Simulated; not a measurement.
**Geometry relaxation of TiSi6 (part 1 of 3)**

The run: geometry relaxation of TiSi6 (slab, 7 atoms in the cell). Method and program: DFT PBEsol, scalar-relativistic, plane waves, PAW, spin-polarised.

The structure derives from an entry of the Crystallography Open Database. The input holds or restrains some coordinates. It belongs to a series of runs on one base structure; here: Ti put at a bridge Si-Si site. Figures and captions count atoms from 1; the log counts them from 0 in places.

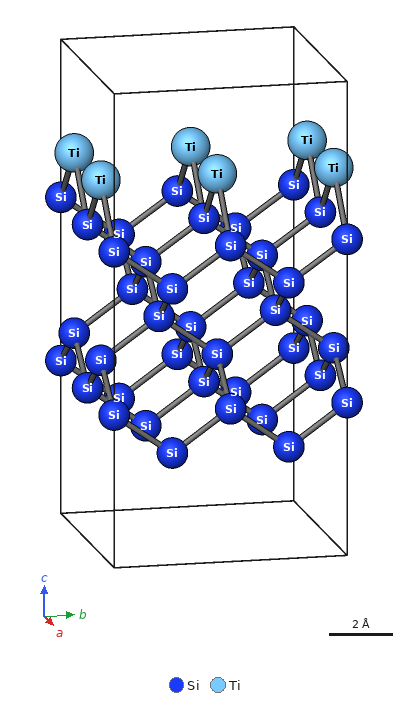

*The input geometry (ball-and-stick view of the 2 × 2 repeat of the cell, with the vacuum cut short, seen slightly off an axis). An atom can appear more than once, as a periodic image.*

### Results in brief

- outcome: converged under the restraints of the input
- electrons treated: 36
- free energy: −6197.5778 eV
- work function, top face: 3.26 eV
- work function, bottom face: 5.42 eV
- Fermi energy: −0.167 eV
- gap on the k-point mesh: none (metallic)
- net moment of the cell: 1.86 μB
- integrated absolute moment: 2.15 μB
- final volume: 380.65 Å³
- work function (upper face): 3.26 eV
- largest force (length of the vector) at the end, held atoms and coordinates included: 0.154 eV/Å
- hardware: 2 threads of Intel Xeon (Granite Rapids), 192 GiB of memory available, shared host
- wall time: 67 s (CPU time 2.2 min)
- peak memory: 0.89 GiB

The program warns: the exchange-correlation potential is rough where the density is thin.

### The input
```yaml
crystal:
  lattice:
    - [3.8417168286, 0.0, 0.0]
    - [0.0, 3.8417168286, 0.0]
    - [0.0, 0.0, 25.7912600522]
  atoms:
    - { symbol: Si, position: [0.0, 0.5, 0.3295690084] }
    - { symbol: Si, position: [0.0, 0.0, 0.3822322752] }
    - { symbol: Si, position: [0.5, 0.0, 0.4348955421] }
    - { symbol: Si, position: [0.5, 0.5, 0.4872505127] }
    - { symbol: Si, position: [0.0, 0.5, 0.5400001606] }
    - { symbol: Si, position: [0.0, 0.0, 0.5916358895] }
    - { symbol: Ti, position: [0.5, 0.0, 0.6660797125], spin: 2.0 }
basis:
  ecutwfc: 420
kpoints:
  mp_grid: { grid: [8, 8, 1] }
hamiltonian:
  xc: pbesol
scf:
  occupations: { method: gaussian, width: 0.05 }
output:
  forces: true
  eigenvalues: true
  populations: true
  write_density: true
  write_potential: true
  elf: true
  volumetric_format: npy
magnetization:
  spin_polarized: true
relax:
  adjacent_minimum: "off"
  f_tol: 0.03
  max_steps: 70
  constraints: [{ sites: [0, 1, 2] }]
efield:
  axis: 3
  dipole_correction: true
  ramp_width: 0.04
```

Launch command:
```bash
dft run input.yaml --threads 2 --pin off --max-ram 5120MiB --backend cpu --events-out ev --progress --plain --runs-dir out
```

### Output
```
Engine: dft, x86_64-unknown-linux-gnu
Pseudopotentials: kind: paw
Pseudopotential: Si, paw, valence charge 4, recommended cutoff 420 eV (normal), Si.paw
Pseudopotential: Ti, paw, valence charge 12, recommended cutoff 420 eV (normal), Ti.paw
Functional definition: PBEsol
  exchange = pbesol_x
  correlation = pbesol_c
Crystal: 7 atoms, lattice volume = 380.648 Å³
Basis set: ecut = 420 eV, 7511 PW (Γ), exchange–correlation on 54×54×360 points (8 copies of the dense FFT grid, shifted against one another)
Bands: 26, of which v1, the nominal top of the filled ones, is band 18 counted from 1 (17 counted from 0)
Symmetry: 4 space group operations
k-points: 25 of 64
Non-local potential: Si, projectors of the file, l = 0: 2, l = 1: 2, l = 2: 2
Non-local potential: Ti, projectors of the file, l = 0: 3, l = 1: 2, l = 2: 3, l = 3: 1
PAW form: soft (Blöchl's): semilocal exchange-correlation on the pseudo side does not see the compensation charge
PAW frozen core: Si, regenerated for the run's functional, and the local potential with it (the file was generated under x = pbe(κ = 0.804, μ = 0.2195149727645171), c = pbe(β = 0.06672455060314922))
PAW frozen core: Ti, regenerated for the run's functional, and the local potential with it (the file was generated under x = pbe(κ = 0.804, μ = 0.2195149727645171), c = pbe(β = 0.06672455060314922))
PAW one-centre angular grid: Si, 110 points (default); XC on 64 Gauss nodes
PAW one-centre angular grid: Ti, 590 points (default); XC on 64 Gauss nodes
Initial density: superposition of atomic densities (neutral atoms: chi_scale 0, normalization atom)
Starting moments: Σ|m| = 2 μB on 1 of 7 sites
Initial wavefunctions: pseudopotential atomic-orbital guess
Functional: x = pbesol(κ = 0.804, μ = 0.12345679012345678), c = pbesol(β = 0.046)
SCF iter   1: F=—  HF=-6199.175309 eV  |F-HF|=—  |Δ(HF+E_count)|=         —  Δρ=1.79e-2 (↑1.79e-2 ↓1.37e-2)  dr2=1.98e1  dr2_m=1.51e-1  M=1.759 μB ∫|m|=1.836 μB  β_m=1.00  ethr=3.10e-3  p=0.000 e·Å  D=9.12e-7 V/Å  ΔV_dip=-0.00 eV  dr2_dipole=7.13e0  V_vac-E_F(+/−)=6.15/6.15 eV  ⟨swp⟩=9.4  Hψ=8379  notcnv=0
Mixer restart at iter 1: flushing history
efield: sawtooth ramp at fractional position 0.9778 (placed from the atoms, in the widest stretch of the axis that holds none; the zero of the levels goes with the place), width 0.0400; the density the first Hamiltonian is built on has a dipole p = 0.000 e·Å; the dipole correction subtracts the counter field D = 9.12e-7 V/Å, which shifts the + side's vacuum level by -0.00 eV against the − side's; the planar-averaged density in the ramp window peaks in size at 1.2e-6 e/Å³
preconditioner: auto → LDOS  [metal: Δε(μ)=0.019 eV  Ē_g=6.340 eV  σ=0.050 eV  W_gap=0.20  n_scr=42 (ndim 8)  ℏωp=10.1 eV  f_vac=0.492  D(μ)=6.24/eV (n_scr^D=34)]
spin=Collinear: LDOS preconditioning applied to the charge; magnetization (m = ρ↑ − ρ↓) channel mixes plain (no charge-response kernel on spin).
SCF iter   2: F=—  HF=-6198.153946 eV  |F-HF|=—  |Δ(HF+E_count)|=    1.02e0  Δρ=1.09e-2 (↑1.05e-2 ↓1.09e-2)  dr2=1.12e1  dr2_m=2.32e-3  M=1.932 μB ∫|m|=2.009 μB  β_m=0.54  ethr=3.10e-3  p=0.081 e·Å  D=3.84e-2 V/Å  ΔV_dip=-0.99 eV  dr2_dipole=4.07e0  V_vac-E_F(+/−)=5.02/6.01 eV  ⟨swp⟩=2.7  Hψ=2132  notcnv=0  defer=83
density mixer auto → msr1: a metal under ldos (density of states about μ 1.25 of a free-electron gas's, 42 screened modes)
SCF iter   3: F=—  HF=-6197.338688 eV  |F-HF|=—  |Δ(HF+E_count)|=   8.15e-1  Δρ=8.46e-3 (↑8.46e-3 ↓7.76e-3)  dr2=3.30e0  dr2_m=1.98e-1  M=2.137 μB ∫|m|=2.247 μB  β_m=0.66  ethr=3.10e-3  p=0.280 e·Å  D=1.33e-1 V/Å  ΔV_dip=-3.43 eV  dr2_dipole=2.44e0  V_vac-E_F(+/−)=2.30/5.73 eV  ⟨swp⟩=4.7  Hψ=3476  notcnv=0  defer=106
SCF iter   4: F=—  HF=-6197.324655 eV  |F-HF|=—  |Δ(HF+E_count)|=   1.40e-2  Δρ=4.40e-3 (↑4.40e-3 ↓3.73e-3)  dr2=1.29e-1  dr2_m=5.43e-2  M=2.178 μB ∫|m|=2.328 μB  β_m=0.78  ethr=3.10e-3  p=0.205 e·Å  D=9.76e-2 V/Å  ΔV_dip=-2.52 eV  dr2_dipole=8.17e-2  V_vac-E_F(+/−)=3.14/5.66 eV  ⟨swp⟩=3.0  Hψ=2055  notcnv=0  defer=92
SCF iter   5: F=—  HF=-6197.387281 eV  |F-HF|=—  |Δ(HF+E_count)|=         —  Δρ=3.37e-3 (↑3.37e-3 ↓2.91e-3)  dr2=1.49e-2  dr2_m=3.29e-2  M=2.398 μB ∫|m|=2.614 μB  β_m=0.78  ethr=3.58e-4  p=0.174 e·Å  D=8.26e-2 V/Å  ΔV_dip=-2.13 eV  dr2_dipole=1.35e-3  V_vac-E_F(+/−)=3.39/5.52 eV  ⟨swp⟩=2.5  Hψ=1852  notcnv=0  defer=104
SCF iter   6: F=—  HF=-6197.399368 eV  |F-HF|=—  |Δ(HF+E_count)|=   1.21e-2  Δρ=1.13e-3 (↑7.85e-4 ↓1.13e-3)  dr2=3.76e-2  dr2_m=2.55e-3  M=2.419 μB ∫|m|=2.679 μB  β_m=0.89  ethr=4.13e-5  p=0.162 e·Å  D=7.70e-2 V/Å  ΔV_dip=-1.98 eV  dr2_dipole=1.69e-2  V_vac-E_F(+/−)=3.48/5.47 eV  ⟨swp⟩=2.6  Hψ=2407  notcnv=0  defer=104
SCF iter   7: F=—  HF=-6197.402806 eV  |F-HF|=—  |Δ(HF+E_count)|=   3.44e-3  Δρ=5.38e-4 (↑5.38e-4 ↓3.89e-4)  dr2=1.85e-2  dr2_m=5.75e-4  M=2.435 μB ∫|m|=2.736 μB  β_m=0.82  ethr=4.13e-5  p=0.164 e·Å  D=7.78e-2 V/Å  ΔV_dip=-2.01 eV  dr2_dipole=1.11e-2  V_vac-E_F(+/−)=3.44/5.44 eV  ⟨swp⟩=2.1  Hψ=1646  notcnv=0  defer=104
SCF iter   8: F=—  HF=-6197.402310 eV  |F-HF|=—  |Δ(HF+E_count)|=   4.97e-4  Δρ=1.76e-4 (↑7.78e-5 ↓1.76e-4)  dr2=6.24e-3  dr2_m=2.24e-5  M=2.437 μB ∫|m|=2.756 μB  β_m=0.91  ethr=4.13e-5  p=0.169 e·Å  D=8.01e-2 V/Å  ΔV_dip=-2.07 eV  dr2_dipole=4.27e-3  V_vac-E_F(+/−)=3.37/5.43 eV  ⟨swp⟩=2.0  Hψ=1541  notcnv=0  defer=102
SCF iter   9: F=—  HF=-6197.402378 eV  |F-HF|=—  |Δ(HF+E_count)|=   6.80e-5  Δρ=8.41e-5 (↑5.34e-5 ↓8.41e-5)  dr2=1.12e-3  dr2_m=1.08e-5  M=2.439 μB ∫|m|=2.771 μB  β_m=0.96  ethr=1.73e-5  p=0.174 e·Å  D=8.26e-2 V/Å  ΔV_dip=-2.13 eV  dr2_dipole=8.28e-4  V_vac-E_F(+/−)=3.30/5.43 eV  ⟨swp⟩=1.3  Hψ=1342  notcnv=0  defer=99
SCF iter  10: F=—  HF=-6197.402466 eV  |F-HF|=—  |Δ(HF+E_count)|=   8.78e-5  Δρ=5.10e-5 (↑5.10e-5 ↓3.83e-5)  dr2=2.80e-5  dr2_m=4.33e-6  M=2.442 μB ∫|m|=2.781 μB  β_m=0.84  ethr=3.12e-6  p=0.176 e·Å  D=8.38e-2 V/Å  ΔV_dip=-2.16 eV  dr2_dipole=1.45e-5  V_vac-E_F(+/−)=3.28/5.44 eV  ⟨swp⟩=1.5  Hψ=1301  notcnv=0  defer=99
SCF iter  11: F=—  HF=-6197.402474 eV  |F-HF|=—  |Δ(HF+E_count)|=   8.95e-6  Δρ=2.39e-5 (↑2.39e-5 ↓9.72e-6)  dr2=1.48e-5  dr2_m=6.18e-7  M=2.442 μB ∫|m|=2.783 μB  β_m=0.84  ethr=7.78e-8  p=0.177 e·Å  D=8.41e-2 V/Å  ΔV_dip=-2.17 eV  dr2_dipole=9.08e-6  V_vac-E_F(+/−)=3.27/5.44 eV  ⟨swp⟩=2.3  Hψ=2183  notcnv=0  defer=100
SCF iter  12: F=-6197.402476 eV  HF=-6197.402476 eV  |F-HF|=1.93e-7  |Δ(HF+E_count)|=   1.50e-6  Δρ=7.72e-6 (↑7.72e-6 ↓3.72e-6)  dr2=4.01e-7  dr2_m=8.92e-8  M=2.442 μB ∫|m|=2.784 μB  ethr=4.11e-8  p=0.177 e·Å  D=8.42e-2 V/Å  ΔV_dip=-2.17 eV  dr2_dipole=1.03e-8  V_vac-E_F(+/−)=3.26/5.44 eV  ⟨swp⟩=22.1  Hψ=13666  notcnv=0
SCF 1 converged in 12 iterations: F = -6197.402476 eV  dr2 = 4.01e-7
  greatest PAW one-centre occupation: 0.999 electrons in one spin orbital (limit 2), on the Ti atom at site 6 (counted from 0), in its partial waves of l = 0
relax step   1: F+E_penalty+E_count = -6197.40247577 eV  Δ(F+E_penalty+E_count) = +0.000e0 eV  max|allowed force component| = 1.063e0 eV/Å  Δτ_max = 0.0000 Å  (12 SCF iters, dr2 threshold 2.25e-5 eV, accepted)
Initial density: handed on by an earlier stage of this run
Starting moments: Σ|m| = 2 μB on 1 of 7 sites; this step starts from the density that it was given
Initial wavefunctions: those handed on with the density
iter 1 solved again at ethr=9.43e-4 eV; its pass at ethr=3.10e-3 eV (dr2=3.40e-1 eV) is discarded
```
